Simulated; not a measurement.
W: several calculations on one system

### Relaxation

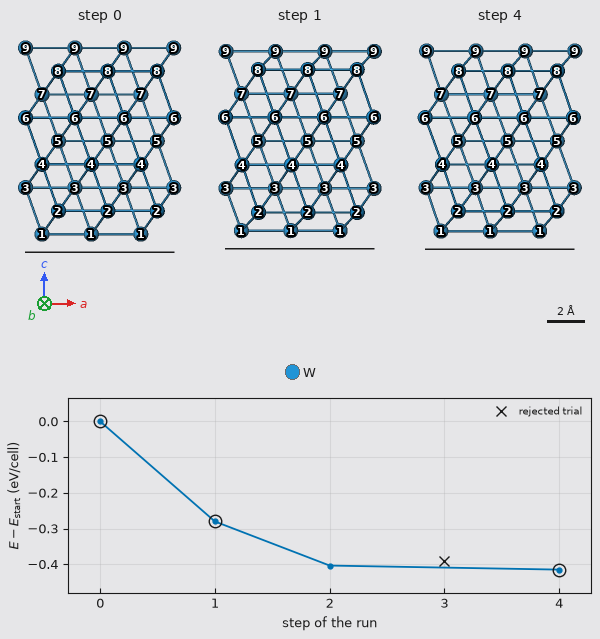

Frames of a relaxation of a slab of composition W (cut from the Im-3m phase), marked on the history of the run. Style: ball-and-stick. Shown: the 3 × 1 repeat of the cell, outlined in the plane, without the vacuum, along the b axis.

Case: (2 1 1) slab, atoms relaxed. The slab is the (2 1 1) face of W.

The calculation used DFT PBEsol, scalar-relativistic, plane waves, PAW. Settings: plane-wave cutoff 420 eV; k-point mesh 13 × 8 × 1; occupations gaussian; smearing width 0.1 eV; no spin polarisation; dipole correction; atoms relaxed in a fixed cell; force threshold 0.02 eV/Å; at most 60 steps.

### What happens along the run?

After 3 accepted moves (4 points after the start) the energy has fallen by 0.415 eV per cell of the calculation. The largest force component goes from 2 to 0.018 eV/Å. The line search rejected the trial step at point 3 of the run, counted from 0. The largest moves, 0.18 Å, are those of W1 and W9. W9 goes at 21° to the normal (−c side). The lattice vectors keep their values. Among the contacts that change: W1–W3 2.732 → 2.539 Å, W1–W2 3.154 → 3.054 Å, W1–W3 (another image) 3.154 → 3.073 Å, W1–W2 (another image) 2.732 → 2.670 Å. Bond angles that change, for instance: W2–W1–W2 109.5° → 113.3°, W2–W1–W3 70.5° → 74.0°. The run took 4.6 min on 2 threads of Arm Neoverse V2 (shared host), peak memory 0.91 GiB. From step 0 to 1: W atoms move most (0.19 Å), energy −0.280 eV per cell of the calculation. From step 1 to 4: W atoms move most (0.07 Å), energy −0.135 eV per cell of the calculation.

```tsv
step	E − E(0), meV/atom	largest force component, eV/Å	note
0	0.00	2.0161	
1	-31.13	1.1856	
2	-44.85	0.1487	
3	-43.54	0.3150	rejected
4	-46.12	0.0183
```

### Relaxation

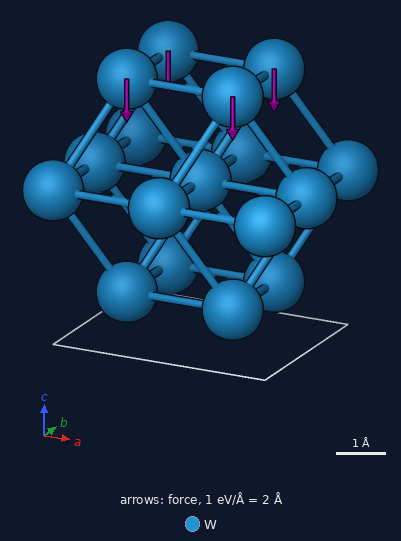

Starting geometry of a slab of composition W (cut from the Im-3m phase) with the computed forces as purple arrows. A ball-and-stick model of the cell of the calculation, outlined in the plane, without the vacuum, seen slightly off an axis.

Case: clean slab, lower planes held. The slab is the (1 1 0) face of W. 4 atoms are held fixed.

Computed with DFT PBE+D3(BJ), scalar-relativistic, plane waves, PAW.

Input file:
```yaml
crystal:
  lattice:
    - [5.4721979593, 0.0, 0.0]
    - [-1.8240659864, 5.1592377134, 0.0]
    - [0.0, 0.0, 20.468030924]
  atoms:
    - { symbol: W, position: [0.25, 0.25, 0.3908534255] }
    - { symbol: W, position: [0.25, 0.75, 0.3908534255] }
    - { symbol: W, position: [0.75, 0.25, 0.3908534255] }
    - { symbol: W, position: [0.75, 0.75, 0.3908534255] }
    - { symbol: W, position: [0.5, 0.5, 0.5] }
    - { symbol: W, position: [0.5, 0.0, 0.5] }
    - { symbol: W, position: [0.0, 0.5, 0.5] }
    - { symbol: W, position: [0.0, 0.0, 0.5] }
    - { symbol: W, position: [0.75, 0.75, 0.6091465745] }
    - { symbol: W, position: [0.75, 0.25, 0.6091465745] }
    - { symbol: W, position: [0.25, 0.75, 0.6091465745] }
    - { symbol: W, position: [0.25, 0.25, 0.6091465745] }
basis:
  ecutwfc: 420
kpoints:
  mp_grid: { grid: [4, 4, 1] }
hamiltonian:
  xc: pbe
  dispersion: d3bj
scf:
  occupations: { method: gaussian, width: 0.1 }
output:
  forces: true
  eigenvalues: true
relax:
  adjacent_minimum: "off"
  f_tol: 0.03
  max_steps: 70
  constraints: [{ sites: [0, 1, 2, 3] }]
efield:
  axis: 3
  dipole_correction: true
  ramp_width: 0.04
```

Command:
```bash
dft run input.yaml --threads 8 --pin off --max-ram 20480MiB --backend cpu --events-out ev --progress --plain --runs-dir out
```

**Is this structure relaxed? If not, where do the atoms go?**

It isn't relaxed: the largest force vector, on W atoms, is 0.47 eV/Å. The atoms end up moving mostly along the starting forces (cosine between the two patterns 0.90). The largest moves, 0.098 Å, are those of W9, W10, W11 and W12. W9 goes along the normal (−c). The cell stays as it was. Near-neighbour distances that change, for instance: W1–W5 2.736 → 2.697 Å, W5–W10 3.159 → 3.125 Å, W1–W6 3.159 → 3.125 Å. After 1 accepted move (2 points after the start) the energy has fallen by 96.7 meV per cell of the calculation. The largest force component goes from 0.47 to 0.015 eV/Å. The line search rejected the trial step at point 1 of the run, counted from 0. The run took 16 s on 8 threads of Arm Neoverse V2, on a shared host, peak memory 1.7 GiB.

### A change

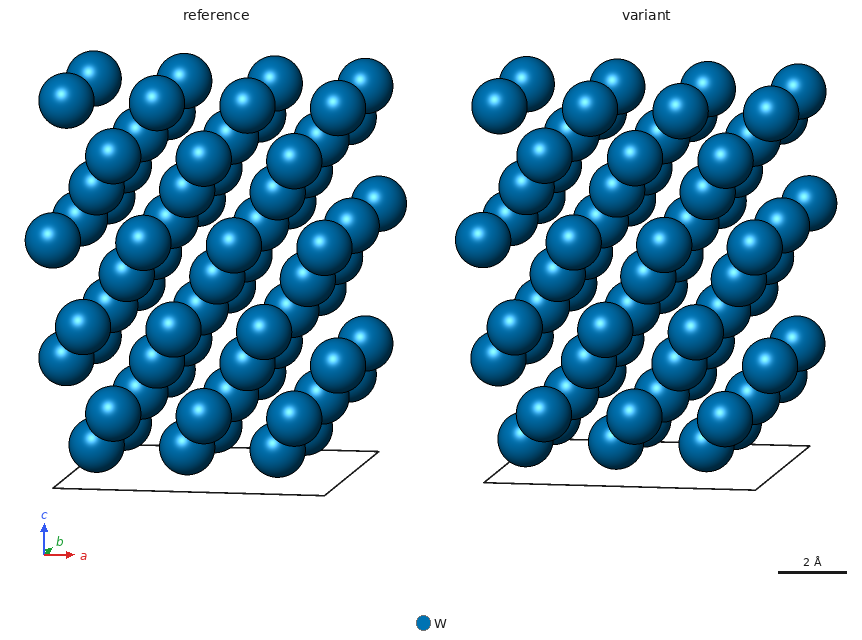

Left: a (2 1 1) slab of W as cut from the relaxed bulk. Right: the same structure after one change, at the same scale. Style: spheres-only. Shown: the 3 × 2 repeat of the cell, outlined in the plane, without the vacuum, slightly off an axis.

All numbers below come from an electronic-structure code, DFT PBEsol, scalar-relativistic, plane waves, PAW. Set-up: plane-wave cutoff 420 eV; occupations gaussian; smearing width 0.1 eV; no spin polarisation. The k-mesh is chosen for each cell (13×8×26, 13×8×1).

The atoms of the slab are relaxed at the bulk's in-plane cell.

Question: And its effect?

Answer: The surface energy (mean of the two faces) falls from 4.09 to 3.82 J/m². The top spacing, between the W and W planes, goes from 1.29 to 1.11 Å (−14.1 %), the bottom one (W to W) from 1.29 to 1.11 Å (−14.1 %). The cell stays as it was. The largest moves relative to the structure's centre, 0.18 Å, are those of W atoms. Among the bonded contacts that change: W–W 2.732 → 2.539 to 2.766 Å, W–W 3.154 → 3.054 Å.
